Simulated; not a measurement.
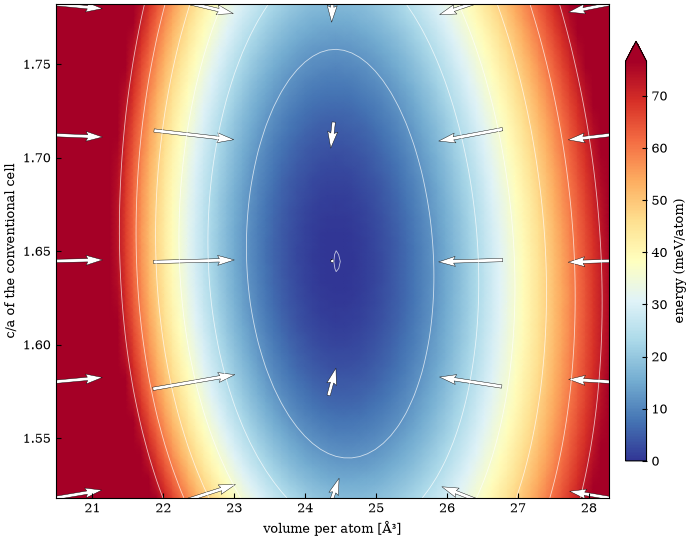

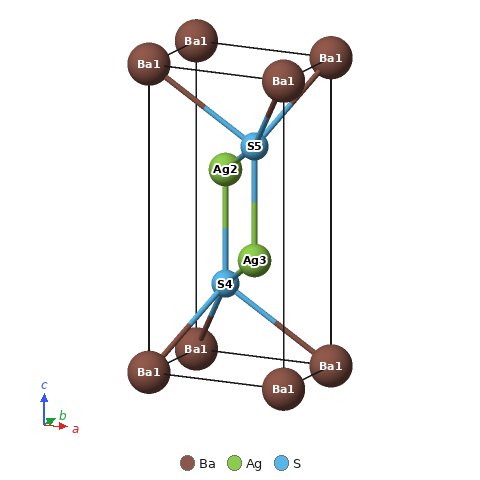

Energy landscape of BaAg₂S₂ (P-3m1, No. 164; 5 atoms in the cell). The energy is mapped over volume and the cell's shape. The first coordinate is: volume per atom; the second: c/a of the conventional cell. Nothing is relaxed (fractional coordinates fixed). The scan uses a 5 × 5 grid. Points are written as (first, second). All energies are given in meV/atom relative to the lowest grid point. Level of theory: DFT PBE, scalar-relativistic, plane waves, PAW. Settings: cutoff 420 eV, k-mesh 9×9×4 in the order of the run's cell vectors, gaussian smearing 0.05 eV, no spin polarisation.

In the figure: a smooth colour map with a few white contour lines, arrows along the force (downhill), their lengths compressed, one colour for all values above the top of the scale. Between grid points the surface is interpolated. The second picture is the structure at the lowest point

**Where are the wells?**

The lowest grid point is at (24.38 Å³, 1.645). It is the only kind of minimum in the scanned range. The highest grid point, (20.48 Å³, 1.518), lies 176 meV/atom above the lowest. Round the minimum the two coordinates are weakly coupled (coupling 0.07 in units of the two stiffnesses). The gap on the k-mesh is 0.9 eV at the lowest point and runs from 0.6 to 1.3 eV over the map.

Grid values (meV/atom):

| c/a of the conventional cell ↓, volume per atom → | 20.48 | 22.43 | 24.38 | 26.33 | 28.28 |
| --- | --- | --- | --- | --- | --- |
| 1.782 | 157 | 46 | 17 | 39 | 93 |
| 1.712 | 143 | 33 | 4 | 27 | 81 |
| 1.645 | 141 | 30 | 0 | 22 | 75 |
| 1.580 | 152 | 37 | 5 | 24 | 76 |
| 1.518 | 176 | 55 | 18 | 34 | 84 |

Each point was launched as `dft run input.yaml --threads 1 --pin off --max-ram 2048MiB --backend cpu --events-out ev --progress --plain --runs-dir out`. The whole map (25 points run) took 4.7 min on 1 thread of Arm Neoverse V1, with other jobs on the host.
